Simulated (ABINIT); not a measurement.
# Run report: CeSb, optical-spectrum calculation (part 2 of 2)

Continued. System: CeSb (2 atoms in the cell). Method: Kohn-Sham DFT of a periodic cell, LDA, HGH LDA semicore, spin-polarised (ABINIT 10.8.3); cutoff 653.07 eV, 6×6×6 k-mesh, fermi-dirac of 0.05 eV, collinear spins. The structure derives from an entry of the Crystallography Open Database.

Geometry of the input (Å; fractional positions):
```
0.0000  3.1995  3.1995
3.1995  0.0000  3.1995
3.1995  3.1995  0.0000
Ce 0.0000  0.0000  0.0000
Sb 0.5000  0.5000  0.5000
```

The program's output, continued:
```
 ------------------------------------------------------------------------------------------------------------
 Radius=ratsph(iatom), smearing ratsm=  0.0000. Diff(up-dn)=approximate z local magnetic moment.
    Atom    Radius    up_density   dn_density  Total(up+dn)  Diff(up-dn)
    1 Ce   2.00000     3.400657     3.400657      6.801314     0.000000
    2 Sb   2.00000     0.790059     0.790059      1.580117    -0.000000
 ------------------------------------------------------------------------------------------------------------
  Sum:                 4.190715     4.190715      8.381431     0.000000
 Total magnetization (from the atomic spheres):                0.000000
 Total magnetization (exact up - dn):                          0.000000

================================================================================

 ----iterations are completed or convergence reached----

 Mean square residual over all n,k,spin=   44.353E-08; max=  11.556E-05
 reduced coordinates (array xred) for    2 atoms
       0.000000000000      0.000000000000      0.000000000000
       0.500000000000      0.500000000000      0.500000000000
 rms dE/dt=  0.0000E+00; max dE/dt=  0.0000E+00; dE/dt below (all hartree)
    1       0.000000000000      0.000000000000      0.000000000000
    2       0.000000000000      0.000000000000      0.000000000000

 cartesian coordinates (angstrom) at end:
    1      0.00000000000000     0.00000000000000     0.00000000000000
    2      3.19949999780817     3.19949999780817     3.19949999780817

 cartesian forces (hartree/bohr) at end:
    1     -0.00000000000000    -0.00000000000000    -0.00000000000000
    2     -0.00000000000000    -0.00000000000000    -0.00000000000000
 frms,max,avg= 0.0000000E+00 0.0000000E+00   0.000E+00  0.000E+00  0.000E+00 h/b

 cartesian forces (eV/Angstrom) at end:
    1     -0.00000000000000    -0.00000000000000    -0.00000000000000
    2     -0.00000000000000    -0.00000000000000    -0.00000000000000
 frms,max,avg= 0.0000000E+00 0.0000000E+00   0.000E+00  0.000E+00  0.000E+00 e/A
 length scales=  1.000000000000  1.000000000000  1.000000000000 bohr
              =  0.529177210544  0.529177210544  0.529177210544 angstroms
 Fermi (or HOMO) energy (hartree) =   0.14021   Average Vxc (hartree)=  -0.34705
 Magnetization (Bohr magneton)=  1.76655313E-09
 Total spin up =  8.50000000E+00   Total spin down =  8.50000000E+00
 Eigenvalues (hartree) for nkpt=  28  k points, SPIN UP:
 kpt#   1, nband= 16, wtk=  0.02778, kpt= -0.0833 -0.1667  0.0000 (reduced coord)
  -1.30072   -0.62728   -0.62622   -0.62608   -0.22501    0.05785    0.08683    0.09101
   0.12125    0.14201    0.15864    0.18160    0.20580    0.30044    0.35963    0.45824
      occupation numbers for kpt#   1
   1.00000    1.00000    1.00000    1.00000    1.00000    1.00000    1.00000    1.00000
   0.99997    0.27246    0.00004    0.00000    0.00000    0.00000    0.00000    0.00000
 prteigrs : prtvol=0 or 1, do not print more k-points.

 Eigenvalues (hartree) for nkpt=  28  k points, SPIN DOWN:
 kpt#   1, nband= 16, wtk=  0.02778, kpt= -0.0833 -0.1667  0.0000 (reduced coord)
  -1.30072   -0.62728   -0.62622   -0.62608   -0.22501    0.05785    0.08683    0.09101
   0.12125    0.14201    0.15864    0.18160    0.20580    0.30044    0.35963    0.45824
      occupation numbers for kpt#   1
   1.00000    1.00000    1.00000    1.00000    1.00000    1.00000    1.00000    1.00000
   0.99997    0.27246    0.00004    0.00000    0.00000    0.00000    0.00000    0.00000
 prteigrs : prtvol=0 or 1, do not print more k-points.

--- !EnergyTerms
iteration_state     : {dtset: 1, }
comment             : Components of total free energy in Hartree
kinetic             :  1.17009283921668E+01
hartree             :  5.96410003944310E+00
xc                  : -6.31562920016676E+00
Ewald energy        : -3.74455369372271E+01
psp_core            :  3.61652343663130E+00
local_psp           : -2.06871749232416E+01
non_local_psp       : -1.10852298699352E+00
internal            : -4.42753121793877E+01
'-kT*entropy'       : -2.43969403249615E-04
total_energy        : -4.42755561487910E+01
total_energy_eV     : -1.20479925962037E+03
band_energy         : -6.42101865658721E+00
...

 Cartesian components of stress tensor (hartree/bohr^3)
  sigma(1 1)=  3.49493534E-04  sigma(3 2)=  0.00000000E+00
  sigma(2 2)=  3.49493534E-04  sigma(3 1)=  0.00000000E+00
  sigma(3 3)=  3.49493534E-04  sigma(2 1)=  0.00000000E+00

-Cartesian components of stress tensor (GPa)         [Pressure= -1.0282E+01 GPa]
- sigma(1 1)=  1.02824548E+01  sigma(3 2)=  0.00000000E+00
- sigma(2 2)=  1.02824548E+01  sigma(3 1)=  0.00000000E+00
- sigma(3 3)=  1.02824548E+01  sigma(2 1)=  0.00000000E+00

================================================================================
== DATASET  2 ==================================================================

--- !DatasetInfo
iteration_state: {dtset: 2, }
dimensions: {natom: 2, nkpt: 28, mband: 24, nsppol: 2, nspinor: 1, nspden: 2, mpw: 2510, }
cutoff_energies: {ecut:  24.0, pawecutdg:  -1.0, }
electrons: {nelect:   1.70000000E+01, charge:   0.00000000E+00, occopt:   3.00000000E+00, tsmear:   1.83747000E-03, }
meta: {optdriver: 0, ionmov: 0, optcell: 0, iscf: -3, paral_kgb: 0, }
...

 mkfilename : getden/=0, take file _DEN from output of DATASET   1.

 Exchange-correlation functional for the present dataset will be:
  LDA: Perdew-Wang 92 LSD fit to Ceperley-Alder data - ixc=7
  J.P.Perdew and Y.Wang, PRB 45, 13244 (1992)

 Real(R)+Recip(G) space primitive vectors, cartesian coordinates (Bohr,Bohr^-1):
 R(1)=  0.0000000  6.0461787  6.0461787  G(1)= -0.0826969  0.0826969  0.0826969
 R(2)=  6.0461787  0.0000000  6.0461787  G(2)=  0.0826969 -0.0826969  0.0826969
 R(3)=  6.0461787  6.0461787  0.0000000  G(3)=  0.0826969  0.0826969 -0.0826969
 Unit cell volume ucvol=  4.4205157E+02 bohr^3
 Angles (23,13,12)=  6.00000000E+01  6.00000000E+01  6.00000000E+01 degrees

 getcut: wavevector=  0.0000  0.0000  0.0000  ngfft=  40  40  40
         ecut(hartree)=     24.000   => boxcut(ratio)=   2.12126
--------------------------------------------------------------------------------

================================================================================

--- !BeginCycle
iteration_state: {dtset: 2, }
solver: {iscf: -3, nstep: 120, nline: 4, wfoptalg: 0, }
tolerances: {tolwfr: 1.00E-12, }
...

     iter   Etot(hartree)      deltaE(h)  residm     vres2   difmagsph maxmagsph

 SPIN UP channel
 Non-SCF case, kpt    1 ( -0.08333 -0.16667  0.00000), residuals and eigenvalues=
  8.73E-13  8.58E-13  8.00E-13  6.14E-13  6.95E-13  4.44E-13  6.27E-13  6.36E-13
  6.99E-13  4.58E-13  4.09E-13  8.28E-13  8.51E-13  5.67E-13  4.54E-13  6.64E-13
  8.16E-13  9.67E-13  4.78E-13  7.37E-13  8.83E-13  4.21E-12  2.92E-08  4.43E-05
 -1.3007E+00 -6.2728E-01 -6.2622E-01 -6.2608E-01 -2.2501E-01  5.7854E-02
  8.6832E-02  9.1006E-02  1.2125E-01  1.4201E-01  1.5864E-01  1.8160E-01
  2.0580E-01  3.0044E-01  3.5963E-01  4.5821E-01  4.7031E-01  5.0481E-01
  5.3678E-01  6.0155E-01  6.0696E-01  6.1816E-01  6.5229E-01  6.7657E-01
 prteigrs : prtvol=0 or 1, do not print more k-points.

 SPIN DOWN channel
 Non-SCF case, kpt    1 ( -0.08333 -0.16667  0.00000), residuals and eigenvalues=
  8.73E-13  8.58E-13  8.00E-13  6.14E-13  6.95E-13  4.44E-13  6.27E-13  6.36E-13
  6.99E-13  4.58E-13  4.09E-13  8.28E-13  8.51E-13  5.67E-13  4.54E-13  6.64E-13
  8.16E-13  9.67E-13  4.78E-13  7.37E-13  8.83E-13  4.21E-12  2.92E-08  4.43E-05
 -1.3007E+00 -6.2728E-01 -6.2622E-01 -6.2608E-01 -2.2501E-01  5.7854E-02
  8.6832E-02  9.1006E-02  1.2125E-01  1.4201E-01  1.5864E-01  1.8160E-01
  2.0580E-01  3.0044E-01  3.5963E-01  4.5821E-01  4.7031E-01  5.0481E-01
  5.3678E-01  6.0155E-01  6.0696E-01  6.1816E-01  6.5229E-01  6.7657E-01
 prteigrs : prtvol=0 or 1, do not print more k-points.

--- !ResultsGS
iteration_state: {dtset: 2, }
comment   : Summary of ground state results
lattice_vectors:
- [  0.0000000,   6.0461787,   6.0461787, ]
- [  6.0461787,   0.0000000,   6.0461787, ]
- [  6.0461787,   6.0461787,   0.0000000, ]
lattice_lengths: [   8.55059,    8.55059,    8.55059, ]
lattice_angles: [ 60.000,  60.000,  60.000, ] # degrees, (23, 13, 12)
lattice_volume:   4.4205157E+02
convergence: {deltae:  0.000E+00, res2:  0.000E+00, residm:  9.997E-13, diffor:  0.000E+00, }
etotal    :  -4.42755561E+01
entropy   :   0.00000000E+00
fermie    :   1.40206216E-01
cartesian_stress_tensor: null
pressure_GPa: null
xred      :
- [  0.0000E+00,   0.0000E+00,   0.0000E+00, Ce]
- [  5.0000E-01,   5.0000E-01,   5.0000E-01, Sb]
cartesian_forces: null
force_length_stats: {min: null, max: null, mean: null, }
...

 Integrated electronic and magnetization densities in atomic spheres:
 ------------------------------------------------------------------------------------------------------------
 Radius=ratsph(iatom), smearing ratsm=  0.0000. Diff(up-dn)=approximate z local magnetic moment.
    Atom    Radius    up_density   dn_density  Total(up+dn)  Diff(up-dn)
    1 Ce   2.00000     3.400657     3.400657      6.801313     0.000000
    2 Sb   2.00000     0.790059     0.790059      1.580117    -0.000000
 ------------------------------------------------------------------------------------------------------------
  Sum:                 4.190715     4.190715      8.381431    -0.000000
 Total magnetization (from the atomic spheres):               -0.000000
 Total magnetization (exact up - dn):                          0.000000

================================================================================

 ----iterations are completed or convergence reached----

 Mean square residual over all n,k,spin=   67.684E-14; max=  99.966E-14
 reduced coordinates (array xred) for    2 atoms
       0.000000000000      0.000000000000      0.000000000000
       0.500000000000      0.500000000000      0.500000000000

 cartesian coordinates (angstrom) at end:
    1      0.00000000000000     0.00000000000000     0.00000000000000
    2      3.19949999780817     3.19949999780817     3.19949999780817
 length scales=  1.000000000000  1.000000000000  1.000000000000 bohr
              =  0.529177210544  0.529177210544  0.529177210544 angstroms
 Eigenvalues (hartree) for nkpt=  28  k points, SPIN UP:
 kpt#   1, nband= 24, wtk=  0.02778, kpt= -0.0833 -0.1667  0.0000 (reduced coord)
  -1.30072   -0.62728   -0.62622   -0.62608   -0.22501    0.05785    0.08683    0.09101
   0.12125    0.14201    0.15864    0.18160    0.20580    0.30044    0.35963    0.45821
   0.47031    0.50481    0.53678    0.60155    0.60696    0.61816    0.65229    0.67657
      occupation numbers for kpt#   1
   1.00000    1.00000    1.00000    1.00000    1.00000    1.00000    1.00000    1.00000
   0.99997    0.27246    0.00004    0.00000    0.00000    0.00000    0.00000    0.00000
   0.00000    0.00000    0.00000    0.00000    0.00000    0.00000    0.00000    0.00000
 prteigrs : prtvol=0 or 1, do not print more k-points.

 Eigenvalues (hartree) for nkpt=  28  k points, SPIN DOWN:
 kpt#   1, nband= 24, wtk=  0.02778, kpt= -0.0833 -0.1667  0.0000 (reduced coord)
  -1.30072   -0.62728   -0.62622   -0.62608   -0.22501    0.05785    0.08683    0.09101
   0.12125    0.14201    0.15864    0.18160    0.20580    0.30044    0.35963    0.45821
   0.47031    0.50481    0.53678    0.60155    0.60696    0.61816    0.65229    0.67657
      occupation numbers for kpt#   1
   1.00000    1.00000    1.00000    1.00000    1.00000    1.00000    1.00000    1.00000
   0.99997    0.27246    0.00004    0.00000    0.00000    0.00000    0.00000    0.00000
   0.00000    0.00000    0.00000    0.00000    0.00000    0.00000    0.00000    0.00000
 prteigrs : prtvol=0 or 1, do not print more k-points.

--- !EnergyTerms
iteration_state     : {dtset: 2, }
comment             : Components of total free energy in Hartree
kinetic             :  1.17009280751759E+01
hartree             :  5.96410003944310E+00
xc                  : -6.31562920016676E+00
Ewald energy        : -3.74455369372271E+01
psp_core            :  3.61652343663130E+00
local_psp           : -2.06871749232416E+01
non_local_psp       : -1.10852282077629E+00
internal            : -4.42753123301614E+01
'-kT*entropy'       : -2.43969391967584E-04
total_energy        : -4.42755562995534E+01
...

--- !EnergyTermsDC
iteration_state     : {dtset: 2, }
comment             : '"Double-counting" decomposition of free energy'
band_energy         : -6.42101860190745E+00
Ewald energy        : -3.74455369372271E+01
psp_core            :  3.61652343663130E+00
xc_dc               : -4.02528007689174E+00
internal            : -4.42753121793950E+01
'-kT*entropy'       : -2.43969391967584E-04
total_energy_dc     : -4.42755561487870E+01
...

================================================================================
== DATASET  3 ==================================================================

--- !DatasetInfo
iteration_state: {dtset: 3, }
dimensions: {natom: 2, nkpt: 28, mband: 20, nsppol: 2, nspinor: 1, nspden: 2, mpw: 2510, }
cutoff_energies: {ecut:  24.0, pawecutdg:  -1.0, }
electrons: {nelect:   1.70000000E+01, charge:   0.00000000E+00, occopt:   3.00000000E+00, tsmear:   1.83747000E-03, }
meta: {optdriver: 8, wfk_task: 7, }
...

 mkfilename : getwfk/=0, take file _WFK from output of DATASET   2.

 Exchange-correlation functional for the present dataset will be:
  LDA: Perdew-Wang 92 LSD fit to Ceperley-Alder data - ixc=7
  J.P.Perdew and Y.Wang, PRB 45, 13244 (1992)

--------------------------------------------------------------------------------

 Computation of velocity matrix elements (DDK)

 Parameters extracted from the Abinit header:
    ecut:     24.0
    nkpt:    864
    mband:   24
    nsppol:  2
    nspinor: 1
    useylm:  0
    inclvkb: 2
    bmin: 1, bmax: 24
    Computing diagonal and off-diagonal matrix elements
    Between band index bmin: 1, bmax: 24

== END DATASET(S) ==============================================================
================================================================================

 -outvars: echo values of variables after computation  --------
            acell      1.0000000000E+00  1.0000000000E+00  1.0000000000E+00 Bohr
           etotal1    -4.4275556149E+01
           etotal2    -4.4275556149E+01
           etotal3     0.0000000000E+00
            fcart1    -0.0000000000E+00 -0.0000000000E+00 -0.0000000000E+00
                      -0.0000000000E+00 -0.0000000000E+00 -0.0000000000E+00
            fcart3     0.0000000000E+00  0.0000000000E+00  0.0000000000E+00
                       0.0000000000E+00  0.0000000000E+00  0.0000000000E+00
            rprim      0.0000000000E+00  6.0461787357E+00  6.0461787357E+00
                       6.0461787357E+00  0.0000000000E+00  6.0461787357E+00
                       6.0461787357E+00  6.0461787357E+00  0.0000000000E+00
           strten1     3.4949353432E-04  3.4949353432E-04  3.4949353432E-04
                       0.0000000000E+00  0.0000000000E+00  0.0000000000E+00
           strten3     0.0000000000E+00  0.0000000000E+00  0.0000000000E+00
                       0.0000000000E+00  0.0000000000E+00  0.0000000000E+00
           xangst      0.0000000000E+00  0.0000000000E+00  0.0000000000E+00
                       3.1994999978E+00  3.1994999978E+00  3.1994999978E+00
             xred      0.0000000000E+00  0.0000000000E+00  0.0000000000E+00
                       5.0000000000E-01  5.0000000000E-01  5.0000000000E-01
 Calculation completed.
```

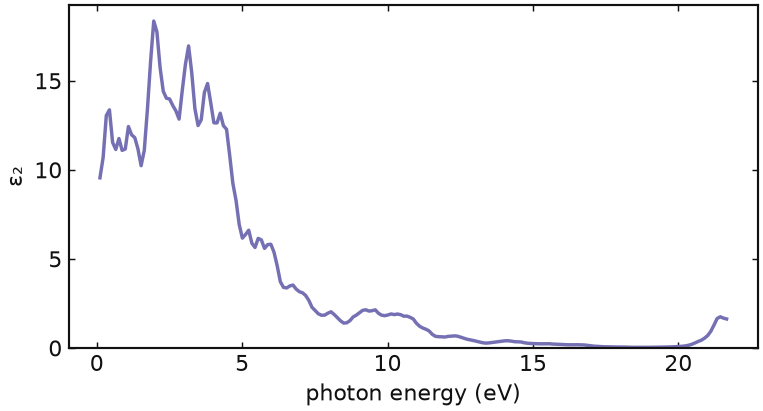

Fig. 1: Imaginary part of the dielectric function (first component that the program prints). The highest peak, 18.4, lies at 1.96 eV.

The ABINIT run behind this (2 atoms in its input) needed 6.5 min of wall time on one thread of Arm Neoverse V1. The host was shared with other jobs.
